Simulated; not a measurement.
# Geometry relaxation of SrTiO3 (part 2 of 2)

SrTiO3 (Pm-3m, 5 atoms in the cell); DFT PBEsol, scalar-relativistic, plane waves, PAW, no spin polarisation; cutoff 420 eV, 8×8×8 k-mesh, Gaussian smearing of 0.02 eV. The structure derives from a Materials Project entry.

Geometry of the input (Å; fractional positions):
```
3.9127  0.0000  0.0000
0.0000  3.9127  0.0000
0.0000  0.0000  3.9127
Sr 0.0000  0.0000  0.0000
Ti 0.5000  0.5000  0.5000
O  0.5000  0.0000  0.5000
O  0.5000  0.5000  0.0000
O  0.0000  0.5000  0.5000
```

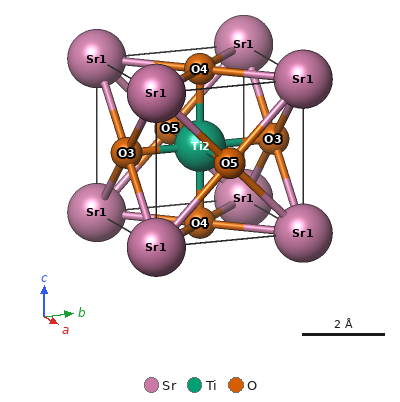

**Figure 1.** The geometry at step 3 of the log (ball-and-stick view of the cell of the calculation, seen slightly off an axis; atoms are numbered from 1 in the order of the input).

**The program's output, continued**
```
relax step   5: F+E_penalty+E_count = -7657.24313930 eV  Δ(F+E_penalty+E_count) = -1.312e-4 eV  max|allowed force component| = 8.692e-30 eV/Å  Δτ_max = 0.0000 Å  P = -0.001 GPa  Ω = 58.915 Å³  energy of the carried Pulay correction = +1.216e-4 eV  (6 SCF iters, dr2 threshold 2.47e-8 eV, accepted)
iter 1 solved again at ethr=4.15e-7 eV; its pass at ethr=3.10e-3 eV (dr2=1.66e-4 eV) is discarded
SCF iter   1: F=—  HF=-7657.243219 eV  |F-HF|=—  |Δ(HF+E_count)|=         —  Δρ=1.42e-5  dr2=5.53e-8  ethr=4.15e-7  ⟨swp⟩=3.8  Hψ=7003  notcnv=0
eigensolver tolerance schedule: the retry pair's looser diagonalisation over-reported the residual by 2996.92 of it (diagonalisation noise at 0.67 of the residual, at the tolerance the schedule requests for it); recorded, not acted on — ethr = c·dr2/N_el stays at c = 1.0e-1
SCF iter   2: F=—  HF=-7657.242987 eV  |F-HF|=—  |Δ(HF+E_count)|=   2.32e-4  Δρ=6.85e-6  dr2=1.02e-8  ethr=1.38e-10  ⟨swp⟩=3.9  Hψ=2355  notcnv=0
SCF iter   3: F=—  HF=-7657.242987 eV  |F-HF|=—  |Δ(HF+E_count)|=  8.42e-10  Δρ=4.64e-6  dr2=4.98e-9  ethr=2.54e-11  ⟨swp⟩=1.0  Hψ=875  notcnv=0
SCF iter   4: F=—  HF=-7657.242987 eV  |F-HF|=—  |Δ(HF+E_count)|=  6.56e-10  Δρ=4.42e-7  dr2=1.30e-10  ethr=1.25e-11  ⟨swp⟩=1.4  Hψ=897  notcnv=0
iter 5 did not close the SCF: its close was put off for the readings that it lacked (scf_convergence_deferred on its scf_iter line)
SCF iter   5: F=-7657.242987 eV  HF=-7657.242987 eV  |F-HF|=1.82e-11  |Δ(HF+E_count)|=  1.64e-11  Δρ=2.91e-7  dr2=3.42e-11  ethr=1.00e-12  ⟨swp⟩=1.1  Hψ=877  notcnv=0
iter 6 did not close the SCF: its close was put off for the readings that it lacked (scf_convergence_deferred on its scf_iter line)
SCF iter   6: F=-7657.242987 eV  HF=-7657.242987 eV  |F-HF|=3.64e-12  |Δ(HF+E_count)|=  9.09e-13  Δρ=1.42e-7  dr2=6.75e-12  ethr=1.00e-12  ⟨swp⟩=1.0  Hψ=875  notcnv=0
iter 7 did not close the SCF: its close was put off for the readings that it lacked (scf_convergence_deferred on its scf_iter line)
SCF iter   7: F=-7657.242987 eV  HF=-7657.242987 eV  |F-HF|=9.09e-13  |Δ(HF+E_count)|=    0.00e0  Δρ=6.25e-8  dr2=1.26e-12  ethr=1.00e-12  ⟨swp⟩=1.0  Hψ=875  notcnv=0
iter 8 did not close the SCF: its close was put off for the readings that it lacked (scf_convergence_deferred on its scf_iter line)
SCF iter   8: F=-7657.242987 eV  HF=-7657.242987 eV  |F-HF|=2.73e-12  |Δ(HF+E_count)|=  9.09e-13  Δρ=3.83e-8  dr2=4.61e-13  ethr=1.00e-12  ⟨swp⟩=1.0  Hψ=875  notcnv=0
SCF iter   9: F=-7657.242987 eV  HF=-7657.242987 eV  |F-HF|=1.82e-12  |Δ(HF+E_count)|=  9.09e-13  Δρ=1.64e-8  dr2=8.40e-14  ethr=1.00e-12  ⟨swp⟩=2.1  Hψ=2142  notcnv=0
SCF 6 converged in 9 iterations: F = -7657.242987 eV  dr2 = 8.40e-14
relax step   6: F+E_penalty+E_count = -7657.24298737 eV  Δ(F+E_penalty+E_count) = +1.519e-4 eV  max|allowed force component| = 6.363e-30 eV/Å  Δτ_max = 0.0000 Å  P = -0.003 GPa  Ω = 58.915 Å³  stress off target by 3.05e-3 GPa  SCF on the basis re-selected at this cell (its energy is not comparable with the rows above)  (9 SCF iters)
```

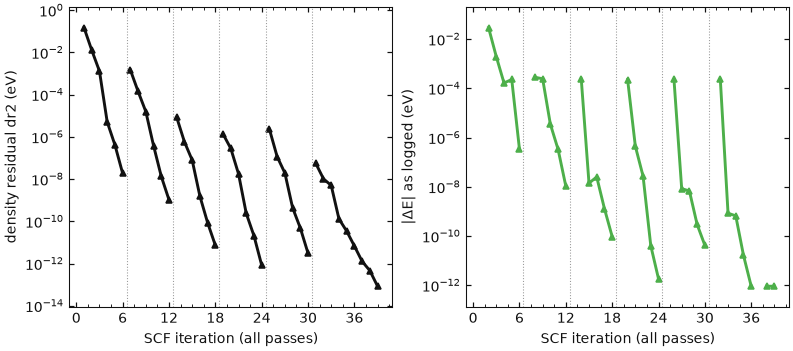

**Figure 2.** Convergence of the self-consistent field: density residual dr2 and size of the energy change against the SCF iteration. The dotted lines part the SCF passes of the relaxation: geometry steps, rejected trials and re-solves on a re-selected basis. The 6 passes take 6 to 9 iterations each, 39 in all.

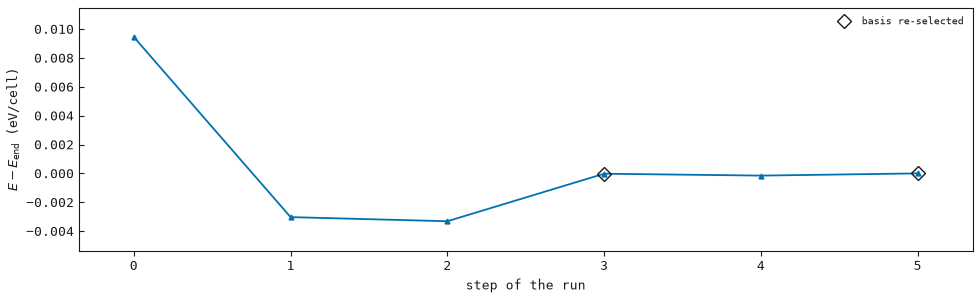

**Figure 3.** Progress of the relaxation, step by step (the first geometry is step 0 here and step 1 in the log).

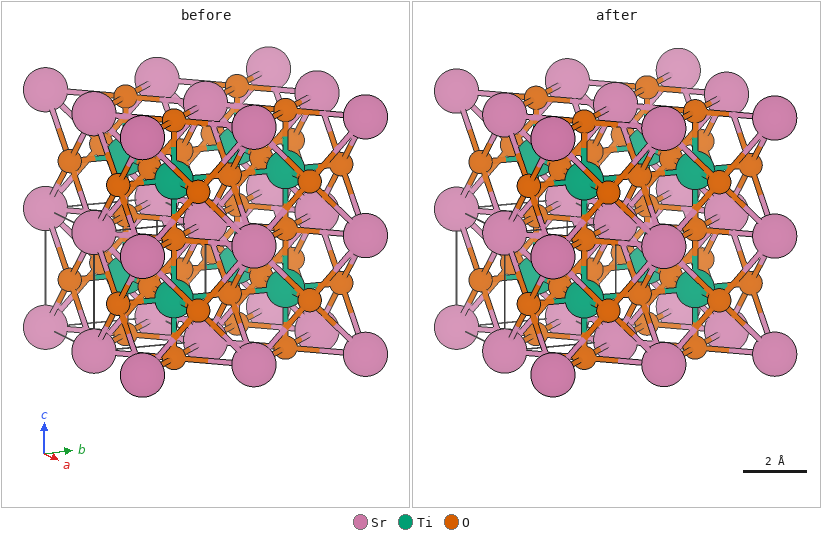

**Figure 4.** Before (left) and after (right) the relaxation, at one scale (ball-and-stick view of the cell of the calculation, repeated 2 × 2 × 2, seen slightly off an axis). The energy falls by 9.6 meV per cell of the calculation in 3 geometry steps. All forces vanish by symmetry, so only the cell relaxes. Pressure: −2.98 GPa at the start and 0.00 GPa at the end. The atoms keep their places relative to the cell (all moves are under 0.005 Å). The drawn cell changes as follows: a = b = c 3.913 → 3.891 Å (−0.6 %); the volume changes by −1.6 %. Among the contacts that change: Sr1–O3 2.767 → 2.751 Å, Ti2–O3 1.956 → 1.946 Å. The space group stays Pm-3m (No. 221). The energy change given includes the shifts at the re-selections in mid-walk, which come without any move. A last SCF at the same geometry on a re-selected plane-wave basis shifts the energy by +0.2 meV per cell of the calculation. (Atoms are counted from 1 in the order of the input.)

```
basis re-selected at this cell: Δ(F+E_penalty+E_count) = +1.519e-4 eV, ΔP = -0.002 GPa vs the last step (what re-selecting the basis moved, of the pressure what is left beyond the Pulay correction that the steps carried, after the strain that the cell walked since its last selection, with what the two solves' SCF thresholds leave and, on support functions, any second-order correction that the steps lacked; it is no measure of the basis error at this ecutwfc). This SCF's stress stands 3.05e-3 GPa from its target on what of the cell is left free (relax.cell.stress_tol is 5.00e-2 GPa) and its largest allowed force component is 6.36e-30 eV/Å (relax.f_tol is 5.00e-3 eV/Å): within both
SCF converged after 9 iterations
Free energy (F): -7657.242987 eV
Harris-Foulkes:  -7657.242987 eV  (|F-HF|=1.82e-12)
Internal energy: -7657.242987 eV  (E = F + TS)
E sigma→0 (E₀):  -7657.242987 eV
Fermi energy:    10.929948 eV
--- Per-component energies (eV) ---
  E_band       = -202.084045
  E_kinetic    = 1046.211752
  E_local      = -2367.041471  (includes V_loc(G=0)·N_el)
  E_nonlocal   = 351.497144
  E_hartree    = 825.560602
  E_xc         = -491.039861
  E_vxc        = -569.042883  (∫ρ·V_xc dr)
  E_paw        = -4121.206449  (= ΣΔE_a)
  E_vpaw       = -314.837374  (= ΣTr[D̂ρ^β])
  E_aug_tail   = 0.007591  (compensation charges beyond the density's cutoff)
  E_ewald      = -2901.611891
  E_core_change = 0.379595  (= ΣΔE_core)
  E_smearing   = -0.000000  (= −TS)
  E_closure    = 0.000000  (closes the sum)
  Σ components = -7657.242987   (vs F -7657.242987, Δ=0.00e0)
--- Forces (eV/Å), atoms counted from 1 ---
  atom   1  Sr     0.00000000     0.00000000     0.00000000
  atom   2  Ti    -0.00000000    -0.00000000    -0.00000000
  atom   3  O     -0.00000000     0.00000000     0.00000000
  atom   4  O      0.00000000    -0.00000000     0.00000000
  atom   5  O      0.00000000    -0.00000000    -0.00000000
  max |Σ_I F_I| component: 3.68e-30 eV/Å
--- Stress (GPa, compression-positive) ---
       -0.003053       0.000000       0.000000
        0.000000      -0.003053       0.000000
        0.000000       0.000000      -0.003053
  P = ⅓ Tr σ = -0.0031 GPa (-0.031 kbar)
--- Band table (eV; the first three rows and the last of 35) ---
  k-point 0: bands = ["-46.0803", "-22.5439", "-22.4675", "-22.4675", "-22.4675", "-7.3856", "-6.3718", "-6.3718", "-4.5717", "-4.5717", "-4.5717", "7.1522", "7.1522", "7.1522", "8.7956", "8.7956", "8.7956", "9.6625", "9.6625", "9.6625", "11.8559", "11.8559", "11.8559", "14.4591", "14.4591"]
  k-point 1: bands = ["-46.0801", "-22.5659", "-22.4670", "-22.4670", "-22.4529", "-7.3910", "-6.3744", "-6.3656", "-4.5642", "-4.5642", "-4.4630", "6.9437", "7.1391", "7.1391", "8.5853", "8.5853", "8.6523", "9.1761", "9.5607", "9.5607", "11.8809", "12.2227", "12.2227", "14.4648", "14.9267"]
  k-point 2: bands = ["-46.0796", "-22.6064", "-22.4658", "-22.4658", "-22.4298", "-7.4563", "-6.3506", "-6.2859", "-4.5460", "-4.5460", "-4.2344", "6.4210", "7.1128", "7.1128", "8.1397", "8.1397", "8.3050", "8.3376", "9.4138", "9.4138", "11.9427", "12.9614", "12.9614", "14.4726", "15.7695"]
  k-point 34: bands = ["-46.0761", "-22.5368", "-22.5368", "-22.5368", "-22.4769", "-5.9798", "-5.9798", "-5.9798", "-4.8624", "-4.8624", "-4.8624", "5.3018", "5.7809", "5.7809", "6.2071", "6.2071", "6.2071", "10.0040", "10.0040", "10.0040", "14.5689", "14.5689", "14.5689", "16.9416", "16.9416"]
--- Relaxed structure (4 steps of the walk, 4 accepted, 2 SCFs on fresh bases) ---
  F+E_penalty+E_count = -7657.24298737 eV   max|allowed force component| = 6.363e-30 eV/Å   (the final SCF, on the basis selected at the relaxed cell)
  cell:  # Å, volume = 58.9150 Å³
    - [3.8911252350038996, 1.3802497934775189e-33, -2.5679065925163143e-34]
    - [1.3802497934775189e-33, 3.8911252350038996, 0.0]
    - [-2.5679065925163143e-34, 0.0, 3.8911252350038996]
  atoms:
    - { symbol: Sr, position: [-5.22348291522274e-37, -6.72964055527491e-38, -4.806886119000798e-38] }
    - { symbol: Ti, position: [0.5, 0.5, 0.5] }
    - { symbol: O, position: [0.5, -6.729640568428178e-38, 0.5] }
    - { symbol: O, position: [0.5, 0.5, 1.602295372521653e-38] }
    - { symbol: O, position: [4.870977933334944e-37, 0.5, 0.5] }
```

**Trajectory as extended XYZ (Å, eV, eV/Å), 6 frames, from step=1 to step=6**
```
5
Lattice="3.9127 0.0000 0.0000 0.0000 3.9127 0.0000 0.0000 0.0000 3.9127" Properties=species:S:1:pos:R:3:forces:R:3 step=1 energy=-7657.23354 pressure_GPa=-2.98
Sr    0.0000    0.0000    0.0000    0.0000   0.0000   0.0000
Ti    1.9564    1.9564    1.9564    0.0000   0.0000   0.0000
O     1.9564    0.0000    1.9564    0.0000   0.0000   0.0000
O     1.9564    1.9564    0.0000    0.0000   0.0000   0.0000
O     0.0000    1.9564    1.9564    0.0000   0.0000   0.0000
5
Lattice="3.8932 0.0000 0.0000 0.0000 3.8932 0.0000 0.0000 0.0000 3.8932" Properties=species:S:1:pos:R:3:forces:R:3 step=2 energy=-7657.24601 pressure_GPa=-0.20
Sr    0.0000    0.0000    0.0000    0.0000   0.0000   0.0000
Ti    1.9466    1.9466    1.9466    0.0000   0.0000   0.0000
O     1.9466    0.0000    1.9466    0.0000   0.0000   0.0000
O     1.9466    1.9466    0.0000    0.0000   0.0000   0.0000
O     0.0000    1.9466    1.9466    0.0000   0.0000   0.0000
5
Lattice="3.8918 0.0000 0.0000 0.0000 3.8918 0.0000 0.0000 0.0000 3.8918" Properties=species:S:1:pos:R:3:forces:R:3 step=3 energy=-7657.24630 pressure_GPa=0.00
Sr    0.0000    0.0000    0.0000    0.0000   0.0000   0.0000
Ti    1.9459    1.9459    1.9459    0.0000   0.0000   0.0000
O     1.9459    0.0000    1.9459    0.0000   0.0000   0.0000
O     1.9459    1.9459    0.0000    0.0000   0.0000   0.0000
O     0.0000    1.9459    1.9459    0.0000   0.0000   0.0000
5
Lattice="3.8918 0.0000 0.0000 0.0000 3.8918 0.0000 0.0000 0.0000 3.8918" Properties=species:S:1:pos:R:3:forces:R:3 step=4 energy=-7657.24301 pressure_GPa=-0.10
Sr    0.0000    0.0000    0.0000    0.0000   0.0000   0.0000
Ti    1.9459    1.9459    1.9459    0.0000   0.0000   0.0000
O     1.9459    0.0000    1.9459    0.0000   0.0000   0.0000
O     1.9459    1.9459    0.0000    0.0000   0.0000   0.0000
O     0.0000    1.9459    1.9459    0.0000   0.0000   0.0000
5
Lattice="3.8911 0.0000 0.0000 0.0000 3.8911 0.0000 0.0000 0.0000 3.8911" Properties=species:S:1:pos:R:3:forces:R:3 step=5 energy=-7657.24314 pressure_GPa=-0.00
Sr    0.0000    0.0000    0.0000    0.0000   0.0000   0.0000
Ti    1.9456    1.9456    1.9456    0.0000   0.0000   0.0000
O     1.9456    0.0000    1.9456    0.0000   0.0000   0.0000
O     1.9456    1.9456    0.0000    0.0000   0.0000   0.0000
O     0.0000    1.9456    1.9456    0.0000   0.0000   0.0000
5
Lattice="3.8911 0.0000 0.0000 0.0000 3.8911 0.0000 0.0000 0.0000 3.8911" Properties=species:S:1:pos:R:3:forces:R:3 step=6 energy=-7657.24299 pressure_GPa=-0.00
Sr    0.0000    0.0000    0.0000    0.0000   0.0000   0.0000
Ti    1.9456    1.9456    1.9456    0.0000   0.0000   0.0000
O     1.9456    0.0000    1.9456    0.0000   0.0000   0.0000
O     1.9456    1.9456    0.0000    0.0000   0.0000   0.0000
O     0.0000    1.9456    1.9456    0.0000   0.0000   0.0000
```

Run time: a run of the PBEsol cell relaxation behind this (5 atoms in its input) took 8.7 s of wall time on 2 threads of Arm Neoverse V2, with a peak memory of 0.32 GiB. Launch command: `dft run input.yaml --threads 2 --pin off --max-ram 5120MiB --backend cpu --events-out ev --progress --plain --runs-dir out`. The host was shared, and the program was a development build.
